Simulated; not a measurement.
# Single-point calculation, with input and output: ScPt

- system: ScPt (2 atoms in the cell)
- method: DFT PBEsol, scalar-relativistic, plane waves, PAW, no spin polarisation

The structure derives from an entry of the Crystallography Open Database. It belongs to a series of runs on one base structure; here: the database's cell and atoms.

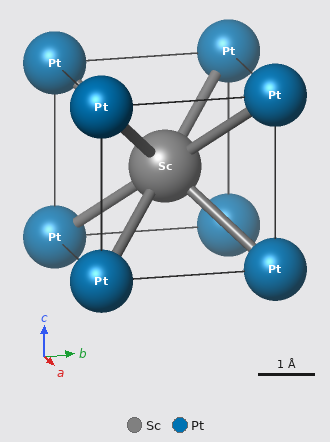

**Figure 1.** The structure as given in the input (ball-and-stick view of the cell of the calculation, seen slightly off an axis). An atom can appear more than once, as a periodic image. Near neighbours in the periodic cell (some may lie outside the picture): Sc has 8 Pt at 2.83 Å; Pt has 8 Sc at 2.83 Å.

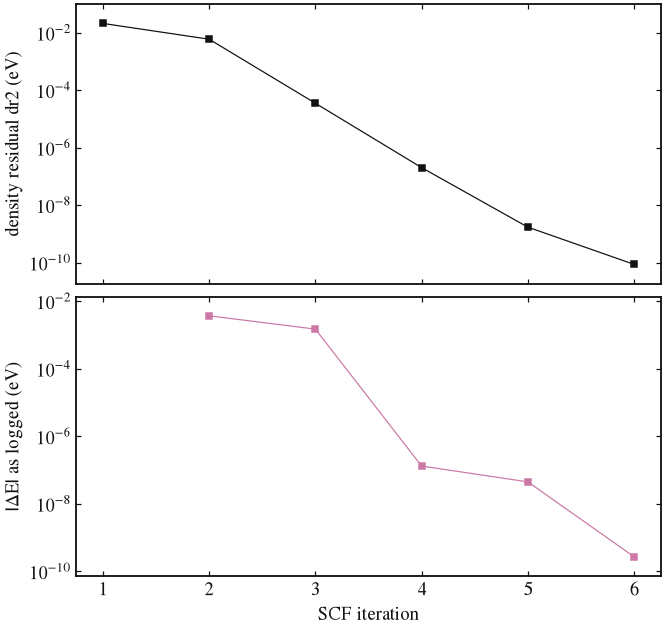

**Figure 2.** Convergence of the self-consistent field: density residual dr2 and size of the energy change against the SCF iteration. The residual falls at every step.

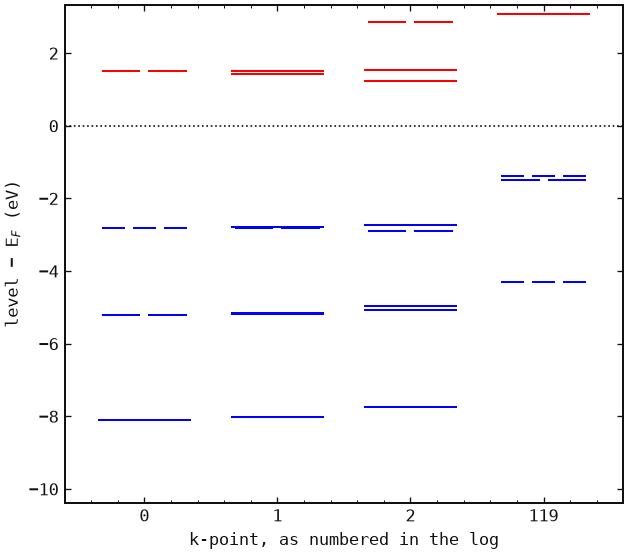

**Figure 3.** Kohn–Sham levels near the Fermi level (dotted) at the few k-points that the log prints; levels within 0.02 eV of each other stand side by side. The system is metallic on the full mesh.

The input and output of the run follow.

Input file
```yaml
crystal:
  lattice:
    - [3.27, 0.0, 0.0]
    - [0.0, 3.27, 0.0]
    - [0.0, 0.0, 3.27]
  atoms:
    - { symbol: Sc, position: [0.5, 0.5, 0.5] }
    - { symbol: Pt, position: [0.0, 0.0, 0.0] }
basis:
  ecutwfc: 420
kpoints:
  mp_grid: { grid: [14, 14, 14] }
hamiltonian:
  xc: pbesol
scf:
  occupations: { method: gaussian, width: 0.1 }
output:
  forces: true
  stress: true
  eigenvalues: true
  populations: true
```

Launch command:
```bash
dft run input.yaml --threads 1 --pin off --max-ram 2560MiB --backend cpu --events-out ev --progress --plain --runs-dir out
```

The program's output
```
Engine: dft, aarch64-unknown-linux-gnu
Pseudopotentials: kind: paw
Pseudopotential: Sc, paw, valence charge 11, recommended cutoff 420 eV (normal), Sc.paw
Pseudopotential: Pt, paw, valence charge 18, recommended cutoff 420 eV (normal), Pt.paw
Functional definition: PBEsol
  exchange = pbesol_x
  correlation = pbesol_c
Crystal: 2 atoms, lattice volume = 34.966 Å³
Basis set: ecut = 420 eV, 691 PW (Γ), exchange–correlation on 48×48×48 points (8 copies of the dense FFT grid, shifted against one another)
Bands: 19, of which v1, the nominal top of the filled ones, is band 15 counted from 1 (14 counted from 0)
Symmetry: 48 space group operations
Space group: Pm-3m (ITA 221), of the structure as read, at distance tolerance 3.3e-5 Å
k-points: 120 of 2744
Non-local potential: Sc, projectors of the file, l = 0: 3, l = 1: 2, l = 2: 3, l = 3: 1
Non-local potential: Pt, projectors of the file, l = 0: 3, l = 1: 2, l = 2: 2, l = 3: 1
PAW form: soft (Blöchl's): semilocal exchange-correlation on the pseudo side does not see the compensation charge
PAW frozen core: Sc, regenerated for the run's functional, and the local potential with it (the file was generated under x = pbe(κ = 0.804, μ = 0.2195149727645171), c = pbe(β = 0.06672455060314922))
PAW frozen core: Pt, regenerated for the run's functional, and the local potential with it (the file was generated under x = pbe(κ = 0.804, μ = 0.2195149727645171), c = pbe(β = 0.06672455060314922))
PAW one-centre angular grid: Sc, 590 points (default); XC on 64 Gauss nodes
PAW one-centre angular grid: Pt, 590 points (default); XC on 64 Gauss nodes
Initial density: superposition of atomic densities (neutral atoms: chi_scale 0, normalization atom), corrected by the library's trained network
Initial wavefunctions: pseudopotential atomic-orbital guess
Functional: x = pbesol(κ = 0.804, μ = 0.12345679012345678), c = pbesol(β = 0.046)
SCF iter   1: F=—  HF=-14497.611958 eV  |F-HF|=—  |Δ(HF+E_count)|=         —  Δρ=7.31e-3  dr2=2.12e-2  ethr=1.77e-3  ⟨swp⟩=4.2  Hψ=8934  notcnv=0
preconditioner: auto → none  [metal: Δε(μ)=0.034 eV  Ē_g=5.616 eV  σ=0.100 eV  W_gap=0.19  n_scr=6 (ndim 8)  ℏωp=22.6 eV  f_vac=0.000  D(μ)=1.06/eV (n_scr^D=6)  sad-step TF]
SCF iter   2: F=—  HF=-14497.608237 eV  |F-HF|=—  |Δ(HF+E_count)|=   3.72e-3  Δρ=3.80e-3  dr2=5.97e-3  ethr=7.31e-5  ⟨swp⟩=1.9  Hψ=3511  notcnv=0  defer=20
SCF iter   3: F=—  HF=-14497.606742 eV  |F-HF|=—  |Δ(HF+E_count)|=   1.50e-3  Δρ=3.28e-4  dr2=3.53e-5  ethr=2.06e-5  ⟨swp⟩=2.0  Hψ=2960  notcnv=0  defer=20
SCF iter   4: F=—  HF=-14497.606742 eV  |F-HF|=—  |Δ(HF+E_count)|=   1.32e-7  Δρ=2.63e-5  dr2=2.03e-7  ethr=1.22e-7  ⟨swp⟩=2.2  Hψ=3123  notcnv=0  defer=20
iter 5 did not close the SCF: its close was put off for the readings that it lacked (scf_convergence_deferred on its scf_iter line)
SCF iter   5: F=-14497.606742 eV  HF=-14497.606742 eV  |F-HF|=1.15e-9  |Δ(HF+E_count)|=   4.48e-8  Δρ=2.67e-6  dr2=1.72e-9  ethr=7.00e-10  ⟨swp⟩=2.2  Hψ=3976  notcnv=0  defer=20
SCF iter   6: F=-14497.606742 eV  HF=-14497.606742 eV  |F-HF|=8.19e-11  |Δ(HF+E_count)|=  2.71e-10  Δρ=5.56e-7  dr2=8.71e-11  ethr=5.92e-12  ⟨swp⟩=3.0  Hψ=7262  notcnv=0
SCF 1 converged in 6 iterations: F = -14497.606742 eV  dr2 = 8.71e-11
  greatest PAW one-centre occupation: 1.000 electrons in one spin orbital (limit 2), on the Pt atom at site 1 (counted from 0), in its partial waves of l = 0
SCF converged after 6 iterations
Free energy (F): -14497.606742 eV
Harris-Foulkes:  -14497.606742 eV  (|F-HF|=8.19e-11)
Internal energy: -14497.601515 eV  (E = F + TS)
E sigma→0 (E₀):  -14497.604128 eV
Entropy (-TS):   -0.005227 eV (-2.614 meV/atom)
Fermi energy:    17.021155 eV
--- Per-component energies (eV) ---
  E_band       = -335.509040
  E_kinetic    = 901.563646
  E_local      = -2501.674330  (includes V_loc(G=0)·N_el)
  E_nonlocal   = 284.568095
  E_hartree    = 910.604188
  E_xc         = -365.640020
  E_vxc        = -433.524422  (∫ρ·V_xc dr)
  E_paw        = -10248.264708  (= ΣΔE_a)
  E_vpaw       = -407.650411  (= ΣTr[D̂ρ^β])
  E_aug_tail   = 0.000184  (compensation charges beyond the density's cutoff)
  E_ewald      = -3479.174575
  E_core_change = 0.416006  (= ΣΔE_core)
  E_smearing   = -0.005227  (= −TS)
  E_closure    = 0.000000  (closes the sum)
  Σ components = -14497.606742   (vs F -14497.606742, Δ=0.00e0)
--- Forces (eV/Å), atoms counted from 1 ---
  atom   1  Sc     0.00000000    -0.00000000    -0.00000000
  atom   2  Pt    -0.00000000    -0.00000000     0.00000000
  max |Σ_I F_I| component: 3.94e-30 eV/Å
--- Stress (GPa, compression-positive) ---
       -1.369824       0.000000       0.000000
        0.000000      -1.369824       0.000000
        0.000000       0.000000      -1.369824
  P = ⅓ Tr σ = -1.3698 GPa (-13.698 kbar)
--- Band table (eV; the first three rows and the last of 120) ---
  k-point 0: bands = ["-81.6193", "-35.7855", "-35.7855", "-35.7855", "-32.5455", "-11.1637", "-11.1637", "-11.1637", "8.9144", "11.8140", "11.8140", "14.2177", "14.2177", "14.2177", "18.5204", "18.5204", "20.5422", "20.5422", "20.5422"]
  k-point 1: bands = ["-81.6192", "-35.7877", "-35.7853", "-35.7853", "-32.5440", "-11.1762", "-11.1632", "-11.1632", "9.0084", "11.8478", "11.8736", "14.1965", "14.1965", "14.2356", "18.4483", "18.5383", "20.3357", "20.3357", "20.5060"]
  k-point 2: bands = ["-81.6191", "-35.7937", "-35.7849", "-35.7849", "-32.5397", "-11.2110", "-11.1616", "-11.1616", "9.2830", "11.9457", "12.0458", "14.1380", "14.1380", "14.2869", "18.2443", "18.5633", "19.8692", "19.8692", "20.4040"]
  k-point 119: bands = ["-81.6168", "-35.8158", "-35.8158", "-35.8158", "-32.4833", "-11.3503", "-11.3503", "-11.3503", "12.7194", "12.7194", "12.7194", "15.5210", "15.5210", "15.6393", "15.6393", "15.6393", "20.0985", "20.7726", "20.7726"]
--- Löwdin populations: 2 sites ---
  site symbol       q [e]
     0     Sc     10.7059
     1     Pt     18.0529
  spilling = 0.008315 (of n_electrons = 29.000000)
```

Results in brief

| quantity | value |
| --- | --- |
| outcome | converged |
| space group (tolerance 0.01 Å) | Pm-3m (221) |
| electrons treated | 29 |
| free energy | −14497.6067 eV |
| Fermi energy | 17.021 eV |
| gap on the k-point mesh | none (metallic) |
| pressure | −1.37 GPa |
| largest force (length of the vector) | under 0.001 eV/Å |
| hardware | 1 thread of Arm Neoverse V1, 24 GiB of memory available, shared host |
| wall time | 4.7 s |
| peak memory | 0.36 GiB |

Spin–orbit coupling is left out, which matters for Pt.
